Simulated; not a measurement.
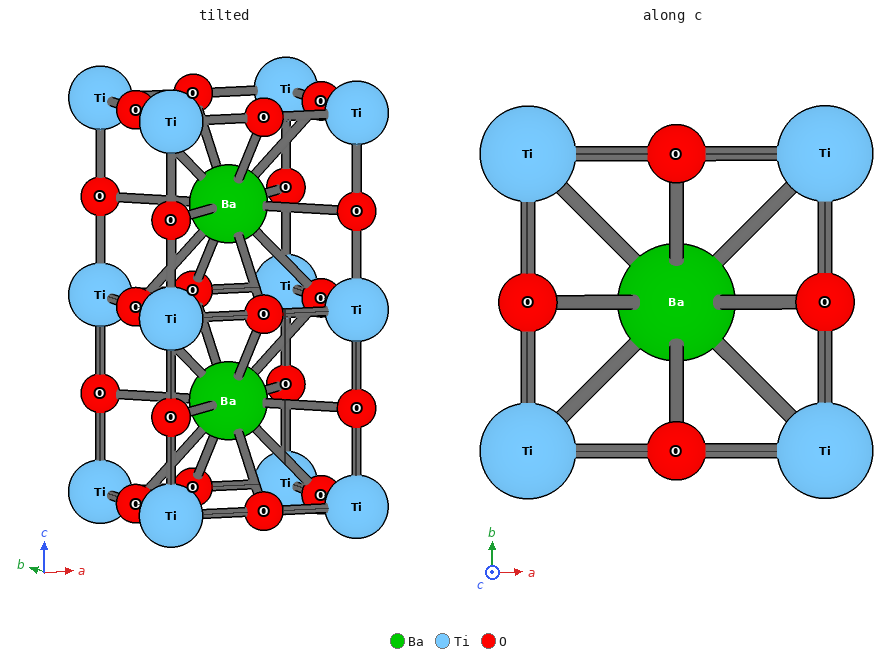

Ball-and-stick drawing of the structure, looking slightly off an axis and along the c axis. The structure is repeated 1×1×2 times; solid lines mark one unit cell. Cell: a = 3.894 Å, b = 3.894 Å, c = 3.894 Å, α = 90.08°, β = 90.08°, γ = 89.92°.

What structure is drawn here?

- The material is BaTiO3.
- Strictly the space group is R-3m (No. 166, within 0.01 Å). It is a distorted form of a primitive cubic structure, space group Pm-3m (No. 221) within 0.25 Å: cubic perovskite.
- One cell contains 1 Ba, 1 Ti, 3 O, 5 atoms in all.
- Each Ba atom is coordinated by twelve O in a cuboctahedral arrangement at about 2.8 Å. Ti bonds to six O in an octahedral arrangement at about 1.9 Å. The neighbours of O are four Ba and two Ti in a distorted octahedral arrangement (about 2.8 Å to Ba, 1.9 Å to Ti).
- The bonds build a three-dimensional framework.

Provenance: a structure listed in the Materials Project. The cell was then strained or its atoms displaced on purpose. It was the input of a calculation with the program.

At this level of theory the cell isn't at rest (compressed, at 18 GPa), so its distances can differ from those at equilibrium, the more so the softer the solid.

Timing: the run behind this (5 atoms in its input, 2 SCF iterations) needed 39 s on one thread of Arm Neoverse V2, with a peak memory of 0.47 GiB. Launch command: `dft run input.yaml --threads 1 --pin off --max-ram 2560MiB --backend cpu --events-out ev --progress --plain --runs-dir out`. The host was shared, so the time is rough. The program was a development build.
